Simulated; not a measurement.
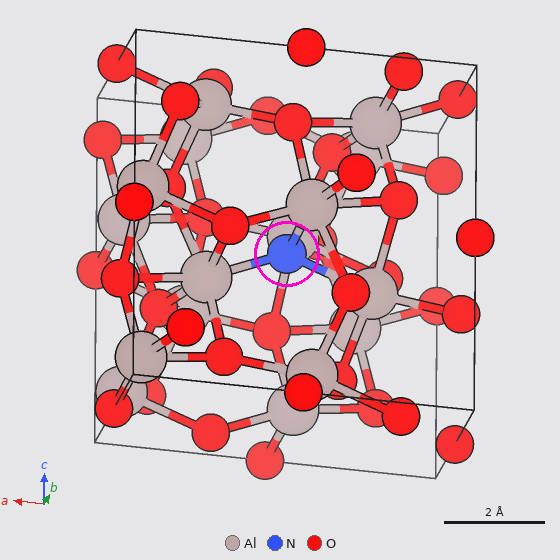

A ball-and-stick picture of a crystal structure, seen from a general direction. The supercell is outlined; an atom on or near a face, edge or corner is repeated at each equivalent position. The host is Al₂O₃, in a cell of 40 sites, and the cell carries a charge of -1. A ring marks the defect's site.

Question: Where does the cell differ from the host, and how?

Answer: Nitrogen on an oxygen site (a substitutional impurity). It is bonded to four Al at about 1.8 to 1.9 Å. Some metal-metal contacts may not be counted.

The atoms were relaxed in the host's cell with DFT PBEsol, scalar-relativistic, plane waves, PAW.

The PBEsol relaxation behind this (40 atoms in its input) took 23 s (wall time) on 4 threads of Intel Xeon 6975P-C (Granite Rapids), with a peak memory of 1 GiB. The machine was shared, so the time is rough. The program was a development build.
